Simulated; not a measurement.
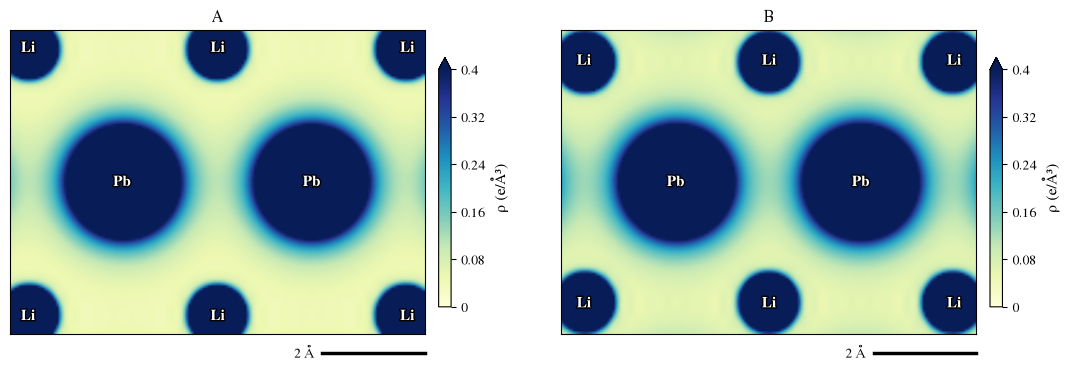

LiPb. The valence electron density of two cells that differ in size and shape, on the (11̄0) plane of each (indices in the axes of the calculation cell), at one length scale and on one colour scale; one has 20.2 and the other 25.3 Å³ an atom.

Computed without spin polarisation.

Level of theory: DFT r2SCAN, scalar-relativistic, plane waves, PAW.

In a PAW calculation such maps are meaningful between the atoms, not at the nuclei.

The larger cell:

```
Li Pb
1.0
     3.69810    0.00000    0.00000
     0.00000    3.69810    0.00000
     0.00000    0.00000    3.69810
Li Pb
1 1
Direct
  0.50000 0.50000 0.50000
  0.00000 0.00000 0.00000
```

The smaller cell: a = 3.346 Å, b = 3.346 Å, c = 3.610 Å, α = 90.00°, β = 90.00°, γ = 90.00°.

Q: Which panel shows the smaller cell, and what does the compression change?

A: Panel B is the smaller cell, by 20 % in volume. From the larger cell to the smaller, the shortest Li–Pb contact goes from 3.20 to 2.98 Å, and the density at its midpoint from 0.11 to 0.16 e/Å³; the pressure goes from −3.4 to 4.2 GPa.

Of two timed runs behind this (r2SCAN single point; inputs of 2 atoms), the shorter took 17 s of wall time and the longer 32 s, on one thread of Arm Neoverse V1. Launch command: `dft run input.yaml --threads 1 --pin off --max-ram 2560MiB --backend cpu --events-out ev --progress --plain --runs-dir out`. The hosts were shared, and the program was a development build.
